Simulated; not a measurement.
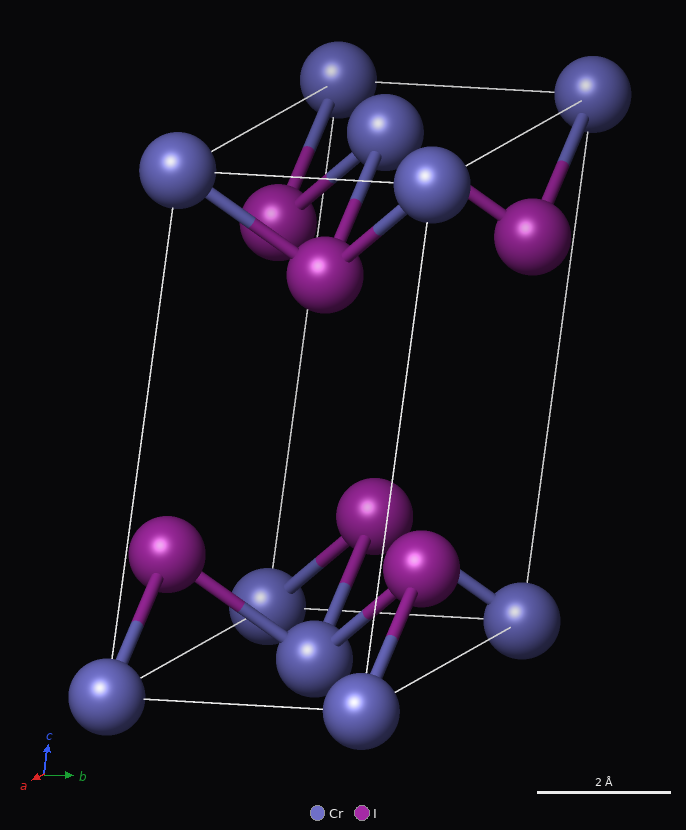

The structure above is drawn in ball-and-stick style and viewed slightly off an axis. The lines enclose the conventional unit cell; boundary atoms appear with their images.

Cell parameters: a = 8.025 Å, b = 4.024 Å, c = 8.255 Å, α = 90.00°, β = 115.40°, γ = 90.00°.

What composition does the cell have?

Answer. CrI2. The cell holds 2 Cr, 4 I, counting shared atoms by their share.

Which of the 230 space groups is it?

Answer. C2/m (No. 12), with Cr on 2a and I on 4i.

Describe the bonded network.

Answer. The contacts within bonding distance build CrI2 layers parallel to (001).

The cell started as a structure listed in the Materials Project. The cell was then strained or its atoms displaced on purpose. A calculation with the program used it as input.

At this level of theory the run's own cell isn't at rest (stretched, at -7 GPa and forces up to 1.2 eV/Å), so its distances can differ from those at equilibrium, the more so the softer the solid.

Cost: the run behind this (3 atoms in its input) took 2.9 s (wall time) on 2 threads of Intel Xeon Platinum 8488C (Sapphire Rapids), with a peak memory of 0.51 GiB. The host was shared, and the program was a development build.
